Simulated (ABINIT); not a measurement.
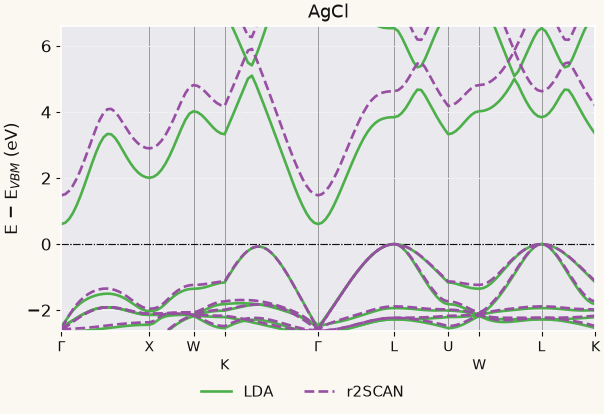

Band structures of rocksalt AgCl, space group Fm-3m (No. 225), 2 atoms in the primitive cell (cubic a = 5.470 Å), by two methods on the same cell. Each is counted from its own valence-band top.

Question: How do the methods compare?

Answer: LDA gives a gap of 0.61 eV along the path and r2SCAN gives a gap of 1.48 eV along the path. Over the top 3 filled bands the two differ by 0.04 eV on average.

Settings. LDA: JTH PAW LDA v2.0, no spin polarisation, no spin-orbit coupling, 8×8×8 k mesh, 680 eV cutoff, Fermi-Dirac smearing of 0.05 eV (ABINIT). r2SCAN: unnamed-code PAW PBE default generated set, frozen core, no spin polarisation, no spin-orbit coupling, 8×8×8 k mesh, 490 eV cutoff, Fermi-Dirac smearing of 0.05 eV (ABINIT 10.8.3 (patched build)).

The cell is at 2 GPa in r2SCAN and −4 GPa in LDA. LDA, GGA and most meta-GGA functionals understate gaps. r2SCAN: the PAW data sets were made with another functional.

Wall times with 2 atoms in the input: LDA band structure, 35 s on 4 MPI ranks of AMD EPYC 7R43 (Zen 3); r2SCAN band structure, 90 s on 4 MPI ranks of Arm Neoverse V1. Launch command: `mpirun --bind-to none -np 4 abinit run.abi > log 2>&1`. This isn't a like-for-like benchmark. The hosts were shared, so the times are rough.
